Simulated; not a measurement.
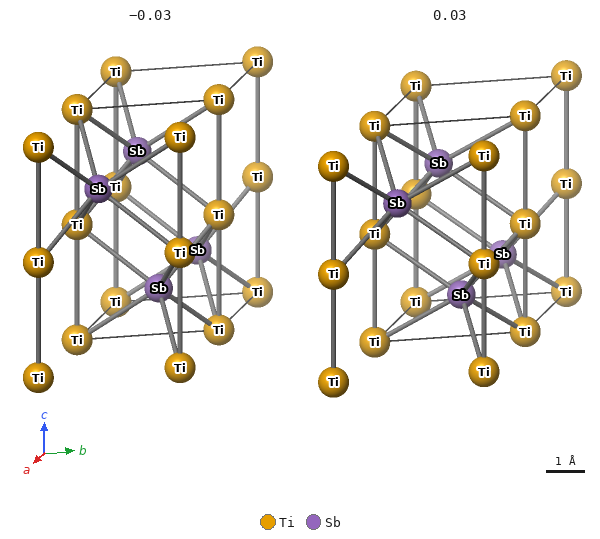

Solid TiSb (set up in P6_3/mmc), under biaxial strain in the a–b plane (c relaxed, atoms fixed by symmetry), with energies (extrapolated to zero smearing) counted from the relaxed crystal, which is the row at zero. The picture shows the first and the last member. The picture is a ball-and-stick view of the cell of the calculation, repeated 2 × 1 × 1 with one cell outlined, seen slightly off an axis.

Computed with an electronic-structure code: DFT r2SCAN, scalar-relativistic, plane waves, PAW. (plane-wave cutoff 500 eV; k-point mesh 12 × 12 × 8; occupations gaussian; smearing width 0.1 eV; no spin polarisation; force threshold 0.008 eV/Å)

| strain | energy (meV/atom) | a (Å) | c (Å) |
| --- | --- | --- | --- |
| −0.03 | 13.60 | 3.932 | 6.416 |
| −0.02 | 6.25 | 3.973 | 6.331 |
| −0.01 | 1.57 | 4.013 | 6.257 |
| 0.0 | 0.00 | 4.054 | 6.190 |
| 0.01 | 1.67 | 4.094 | 6.127 |
| 0.02 | ? | ? | ? |
| 0.03 | 14.48 | 4.175 | 6.014 |

Estimate the missing row from the others, and compare with the calculation.

A parabola through three neighbouring rows (0.0, 0.01, 0.03) gives, with Lagrange weights, (−0.3333)(0.00) + (1.0000)(1.67) + (0.3333)(14.48) = 6.50 meV/atom. The calculation gives 6.51 meV/atom (a = 4.135 Å, c = 6.069 Å). The estimate is 0.01 meV/atom too low. From the first member to the last: Ti–Ti 3.208 → 3.007 Å, Sb–Ti 2.780 → 2.841 Å.

The whole series:

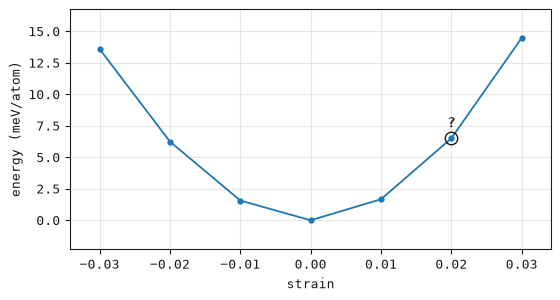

Each member starts from this one structure; whether another phase lies lower wasn't checked.

Wall times with 4 atoms in the input, where recorded: r2SCAN single point, 38 s; r2SCAN cell relaxation (6 runs), 2.8 to 3.5 min each. They ran on one thread of Arm Neoverse V1. Launch command: `dft run input.yaml --threads 1 --pin off --max-ram 2560MiB --backend cpu --events-out ev --progress --plain --runs-dir out`. This isn't a like-for-like benchmark. The hosts were shared, so the times are rough. The program was a development build.
